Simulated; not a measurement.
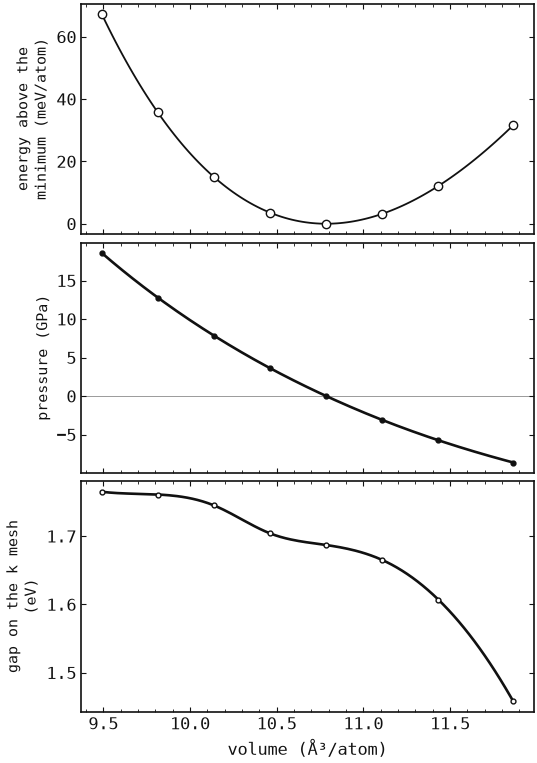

Plotted: energy above the minimum, pressure and gap on the k mesh against volume for Mg₂C₃, space group C2/m (No. 12).

The given structure:
```cif
data_structure
_symmetry_space_group_name_H-M 'P 1'
_symmetry_Int_Tables_number 1
_cell_length_a 3.3422
_cell_length_b 3.3422
_cell_length_c 4.9784
_cell_angle_alpha 100.019
_cell_angle_beta 100.019
_cell_angle_gamma 88.274
_cell_volume 53.93
loop_
_atom_site_label
_atom_site_type_symbol
_atom_site_fract_x
_atom_site_fract_y
_atom_site_fract_z
_atom_site_occupancy
Mg1 Mg 0.80926 0.80926 0.19963 1
Mg2 Mg 0.19074 0.19074 0.80037 1
C1 C 0.30026 0.30026 0.26280 1
C2 C 0.69974 0.69974 0.73720 1
C3 C 0.50000 0.50000 0.50000 1
```

Calculation: third-order Birch-Murnaghan fit to density functional energies at scaled volumes of the given relaxed cell, shape and atoms relaxed at each volume (as far as symmetry leaves them free); energies count from the fitted minimum; plane waves with PAW datasets, Γ-centred k mesh. Level: PBEsol, no spin polarisation.

wave cutoff 420 eV; k mesh 8×8×6; occupations Gaussian; smearing width 0.02 eV.

### What equilibrium volume and bulk modulus follow from the curve?

A third-order Birch–Murnaghan fit gives V0 = 10.79 Å³/atom, B0 = 111 GPa and B′ = 4.2.

### Read off the course of the pressure.

It falls from 18.57 GPa at volume 9.491 Å³/atom to −8.63 GPa at 11.864 Å³/atom, and changes sign near 10.79 Å³/atom.

The computed values:

```
volume (Å³/atom)  energy above the minimum (meV/atom)  pressure (GPa)  gap on the k mesh (eV)
           9.491                                 67.2           18.57                   1.765
           9.814                                 35.7           12.78                   1.761
          10.138                                 15.0            7.84                   1.745
          10.462                                  3.5            3.61                   1.704
          10.785                                  0.0            0.00                   1.687
          11.109                                  3.2           -3.11                   1.665
          11.432                                 12.1           -5.74                   1.607
          11.864                                 31.6           -8.63                   1.458
```

Wall-clock times with 5 atoms in the input, where recorded: PBEsol fixed-volume relaxation (7 runs), 56 to 79 s each; PBEsol cell relaxation, 1.8 min. They ran on one thread of Arm Neoverse N1. Launch command: `dft run input.yaml --threads 1 --pin off --max-ram 2560MiB --backend cpu --events-out ev --progress --plain --runs-dir out`. The times give a sense of scale, and aren't a controlled comparison. The hosts were shared with other jobs. The program was a development build.
